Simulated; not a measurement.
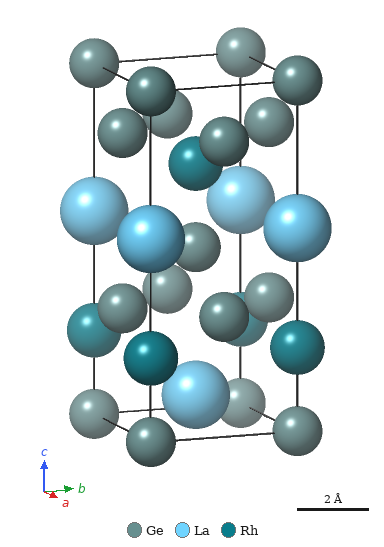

View slightly off an axis, drawn as a spheres-only model. Atoms at the boundary of the conventional unit cell (the box) are drawn once for each face, edge or corner they touch.

Determine the stoichiometry.

LaGe₃Rh. The cell holds 2 La, 6 Ge, 2 Rh, counting shared atoms by their share.

Which of the Bravais lattices applies?

Body-centred tetragonal.

Space group?

I4mm (No. 107), with Ge on 4b, Ge on 2a, La on 2a and Rh on 2a.

Starting structure: a structure listed in the Materials Project. Earlier steps of the study, as a rule a relaxation of our own, may have changed the cell and positions, so they can lie some per cent off the listed ones. It was run through an electronic-structure code as a DFT input.

The run behind this (5 atoms in its input, 2 SCF iterations) took 4.6 min of wall time on 4 threads of Intel Xeon Platinum 8259CL (Skylake/Cascade Lake), with a peak memory of 3.8 GiB. The host was shared, and the program was a development build.
